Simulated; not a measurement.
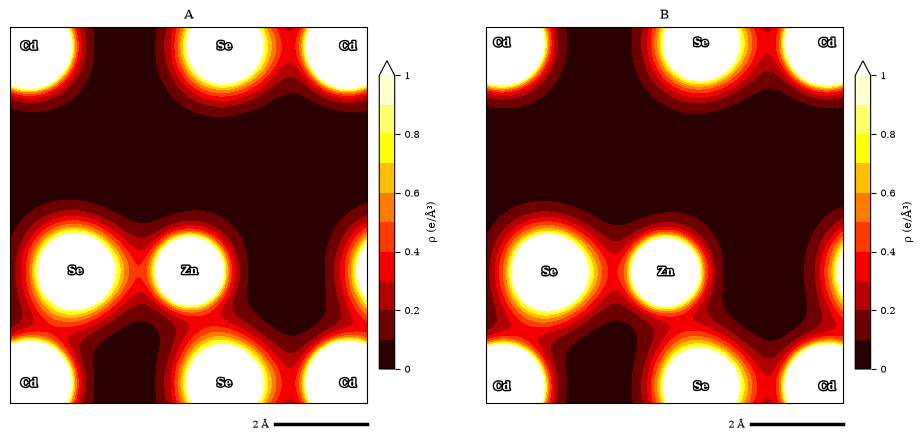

ZnCdSe2. The valence electron density of two cells that differ in size, on the (110) plane of each (indices in the axes of the calculation cell), at one length scale and on one colour scale: B has 28.4 Å³ an atom and A 26.8.

Method: Kohn-Sham DFT of a periodic cell, PBE, built-in PAW.

In a PAW calculation such maps are meaningful between the atoms, not at the nuclei.

Question: What changes from the larger cell to the smaller?

Answer: From the larger cell to the smaller, the shortest Zn–Se contact goes from 2.53 to 2.48 Å, and the density at its midpoint from 0.4 to 0.44 e/Å³; Cd–Se goes from 2.69 to 2.64 Å, and the density at its midpoint from 0.35 to 0.38 e/Å³; the pressure goes from −2.7 to −0.3 GPa; the Kohn–Sham gap goes from 0.49 eV to 0.66 eV.

Run times: of two timed runs behind this (PBE single point; inputs of 4 atoms), the shorter took 5.7 s of wall time and the longer 6.4 s, on 2 threads of Intel Xeon at 2.6 GHz (Ice Lake). The hosts were shared, and the program was a development build.
